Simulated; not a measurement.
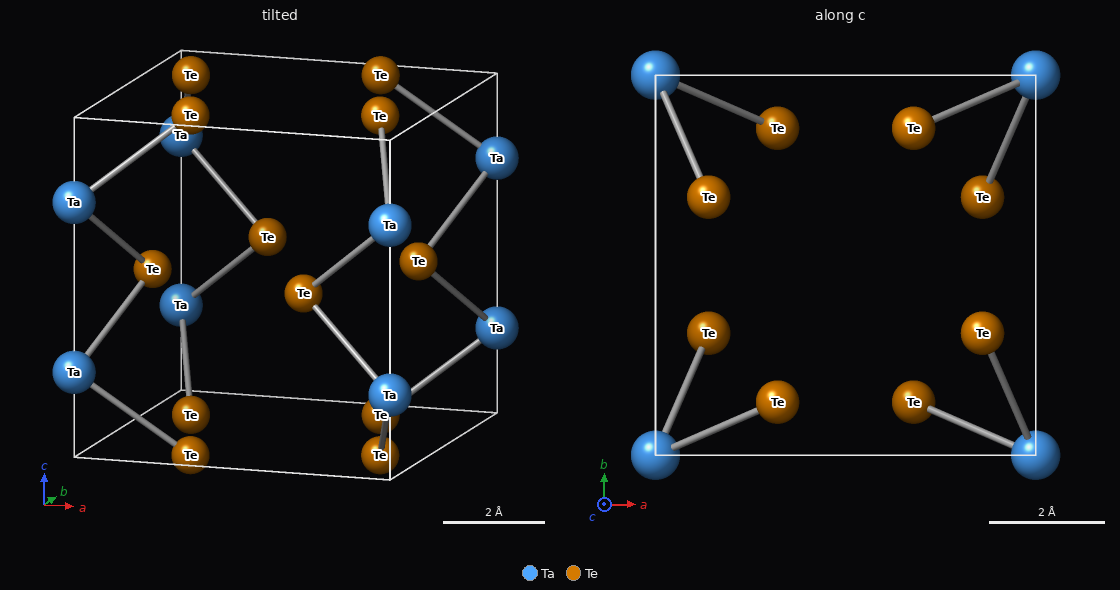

The crystal in a ball-and-stick representation, seen slightly off an axis and along the c axis. The frame is the conventional unit cell; atoms at its boundary are shown with their periodic copies.

TaTe₄, space group P4/mcc (No. 124), a = 6.642 Å, b = 6.642 Å, c = 6.923 Å, α = 90.00°, β = 90.00°, γ = 90.00°. The structure was taken from a structure as deposited in the Crystallography Open Database. Earlier steps of the study may have refined or changed the cell and positions. It was run through an electronic-structure code as a DFT input.

This one geometry was computed with an electronic-structure code (DFT, plane waves, PAW) at three levels of theory: PBE, LDA and r2SCAN.

Question: Which level gives the highest pressure at this volume, and what does that say about its equilibrium volume?

Answer: Highest: PBE (0.0 GPa), which points to the largest equilibrium volume. Lowest, with the smallest volume: LDA (-4.4 GPa). Levels within 0.5 GPa of each other can't be told apart.

Question: How does the band gap change with the level of theory?

Answer: All levels give a metal.

Question: Collect the results in a table.

Answer:
| level | cutoff (eV) | k-mesh of the run's cell | gap (eV) | pressure (GPa) |
| --- | --- | --- | --- | --- |
| PBE | 420 | 6×6×6 | metal | 0.0 |
| LDA | 420 | 6×6×6 | metal | -4.4 |
| r2SCAN | 500 | 6×6×6 | metal | -0.7 |

Gaps are taken on the k-mesh, the band path or extra points of each run.

Wall-clock times with 10 atoms in the input: LDA single point, 2.8 min; PBE single point, 3.1 min; r2SCAN single point, 5.2 min. They ran on 2 threads of Arm Neoverse V2. Launch command: `dft run input.yaml --threads 2 --pin off --max-ram 5120MiB --backend cpu --events-out ev --progress --plain --runs-dir out`. Each time covers all that its run computed. The hosts were shared, and the program was a development build.
